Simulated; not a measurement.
A periodic structure is given below.

```
Co O
1.0
     2.99770    0.00000    0.00000
     0.00000    2.99770    0.00000
     0.00000    0.00000    4.53074
Co O
2 2
Direct
  0.00000 0.00000 0.00000
  0.50000 0.50000 0.50000
  0.50000 0.50000 0.00000
  0.00000 0.00000 0.50000
```

Question: Give a crystallographic description of this input.

Answer: Chemical formula CoO. The symmetry is that of I4/mmm (No. 139), on a body-centred tetragonal lattice. With Z = 2, the cell contains 2 Co, 2 O. Each Co has six O in a distorted octahedral arrangement at 2.12 to 2.27 Å. O is coordinated by six Co in a distorted octahedral arrangement at 2.12 to 2.27 Å. The bonds build a three-dimensional framework.

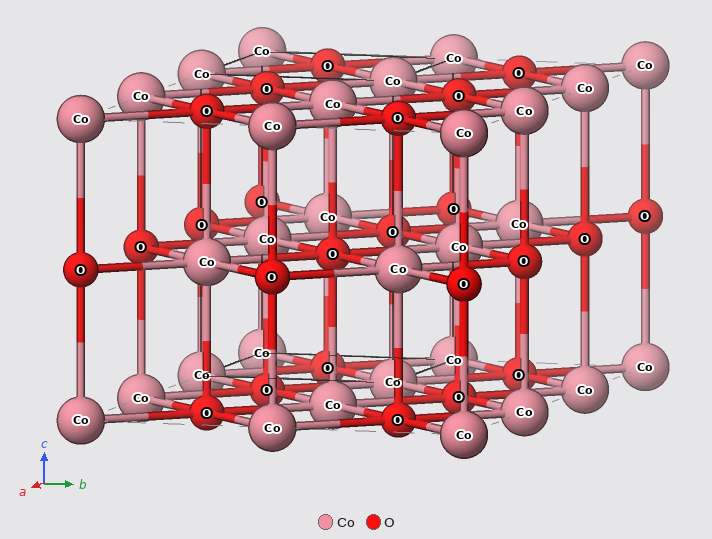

Ball-and-stick representation of a periodic structure, projected slightly off an axis. 3×2×1 cells are drawn; the solid outline is the conventional unit cell. Colours: cobalt pink, oxygen red.

The structure comes from a structure as deposited in the Crystallography Open Database. Earlier steps of the study, as a rule a relaxation of our own, may have changed the cell and positions, so they can lie some per cent off the listed ones. It was set up as input for a calculation with the program.
